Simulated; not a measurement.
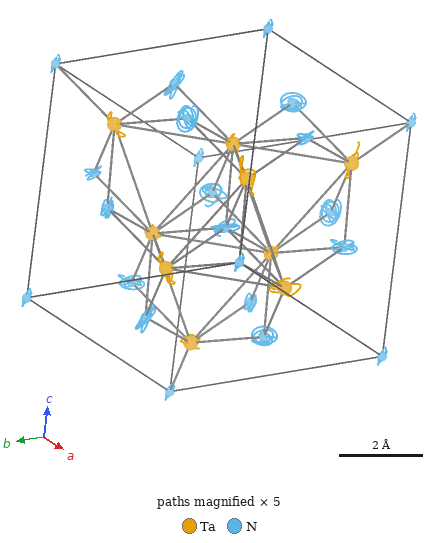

A Born-Oppenheimer molecular dynamics run of an 18-atom cell of TaN (set up in P-6m2), 252 fs long. Lines trace each atom's path, in the colour of its element; spheres stand at the starting positions. The excursions are magnified 5 times. Seen from a free direction in the simulation cell.

Computed with an electronic-structure code, DFT PBE, scalar-relativistic, plane waves, PAW. Set-up: plane-wave cutoff 420 eV; k-point mesh 2 × 2 × 2; Fermi-Dirac smearing 0.05 eV; volume 1.01 times that of the reference cell; constant energy (NVE); velocities drawn for 450 K; time step 4 fs.

Describe the motion.

Root-mean-square distances from the starting positions over the second half, with the common drift of all atoms taken out: N 0.05 Å, Ta 0.05 Å. That is small against the typical shortest distance between atoms in the first frame, about 2.2 Å: the atoms vibrate about their sites and the arrangement holds. Over the second half the temperature averages 224 K (spread ±36 K). The first frame carries almost no forces, so kinetic energy first flows into potential energy: the temperature drops from 450 to 178 K within 20 fs, and without a thermostat its mean stays below the start. The potential energy in the second half lies on average 28.2 meV per atom above the first frame. The mean pressure there is 2.6 GPa. The total energy stays between 0 and 1 meV per atom of its start. A straight-line fit has a slope that amounts to +0.059 meV per atom over 252 fs (0.2 % of the mean kinetic energy), and the ripple about it is 2.1 % of the kinetic energy's fluctuation. That is tolerable for a short run, though not tight (an offset or drift over 2 % of the kinetic energy, or a ripple over 7 %). The time step of 4 fs is long for the fastest vibrations here (lightest element nitrogen).

Cost: the PBE dynamics run behind this (18 atoms in its input) took 1.8 min on 4 threads of Arm Neoverse V2. The command was `dft run input.yaml --threads 4 --pin off --max-ram 5120MiB --backend cpu --events-out ev --progress --plain --runs-dir out`. The host was shared, so the time is rough. The program was a development build.
